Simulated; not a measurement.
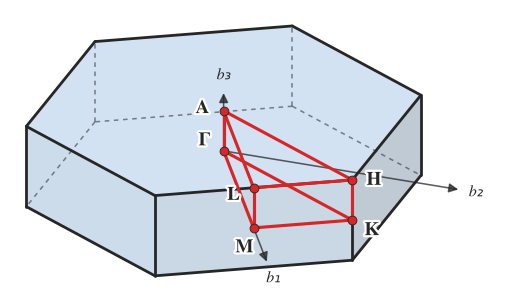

The first Brillouin zone and its special points. Crystal: Hg, the input geometry of an electronic-structure calculation (not necessarily at equilibrium); the starting structure was generated, so it need not be a known form of this composition. The drawing is computed from the coordinates (standard cell, symmetry found to 0.002 Å).

Space group P6_3/mmc, No. 194; a = 3.190 Å, b = 3.190 Å, c = 10.658 Å, α = 90.00°, β = 90.00°, γ = 120.00°.

Labels and path follow the convention of Hinuma et al. (2017), as computed by seekpath; the arrows show the directions of the reciprocal primitive vectors b₁, b₂, b₃, in which coordinates are given; lengths include the factor 2π.

### List the special points with their coordinates and distances from Γ.

```json
{"point": "Γ", "k₁": "0", "k₂": "0", "k₃": "0", "length of k (1/Å)": "0.000"}
{"point": "A", "k₁": "0", "k₂": "0", "k₃": "1/2", "length of k (1/Å)": "0.295"}
{"point": "K", "k₁": "1/3", "k₂": "1/3", "k₃": "0", "length of k (1/Å)": "1.313"}
{"point": "H", "k₁": "1/3", "k₂": "1/3", "k₃": "1/2", "length of k (1/Å)": "1.346"}
{"point": "M", "k₁": "1/2", "k₂": "0", "k₃": "0", "length of k (1/Å)": "1.137"}
{"point": "L", "k₁": "1/2", "k₂": "0", "k₃": "1/2", "length of k (1/Å)": "1.175"}
```

### What is the zone's volume?

(2π)³ over the primitive cell's volume of 93.91 Å³: 2.64 Å⁻³.

Run time: the run behind this (4 atoms in its input) needed 6.9 s of wall time on 2 threads of Intel Xeon Platinum 8259CL (Skylake/Cascade Lake). The host was shared, and the program was a development build.
